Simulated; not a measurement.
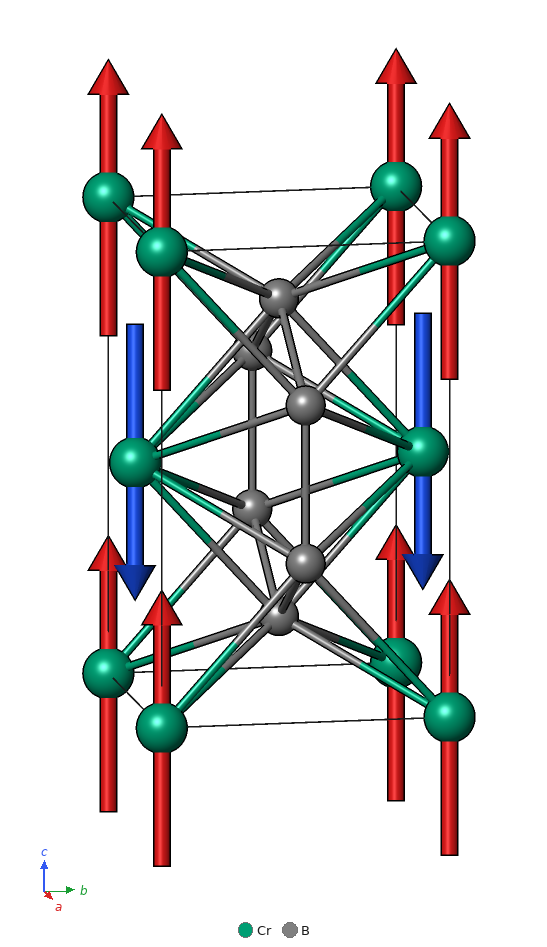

An orthographic ball-and-stick view of the structure, slightly off an axis. Thin lines show the cell (the run's own, in a reduced setting), with boundary atoms drawn in all their periodic places. Arrows are the site magnetic moments above 0.25 μB (those induced on non-metal atoms are left out); longer means larger, and red and blue are up and down (without spin-orbit coupling the axis itself is arbitrary).

This is the state reached for CrB2. The numbers come from an electronic-structure code, DFT r2SCAN, scalar-relativistic, plane waves, PAW, using plane waves up to 500 eV, k-points about 0.17 Å⁻¹ apart, Gaussian smearing of 0.05 eV, collinear spins.

### Name the magnetic order and give the moments.

Antiferromagnetic (within this cell). Site moments: 1 Cr +1.9 μB and 1 Cr −1.9 μB. The net spin moment of the whole cell is 0.0 μB.

It goes back to a structure as deposited in the Crystallography Open Database. It was relaxed at fixed volume with DFT r2SCAN, scalar-relativistic, plane waves, PAW.

The r2SCAN fixed-volume relaxation behind this (6 atoms in its input) took 2 min of wall time on 4 threads of Arm Neoverse V1, with a peak memory of 0.96 GiB. The host was shared with other jobs. The program was a development build.
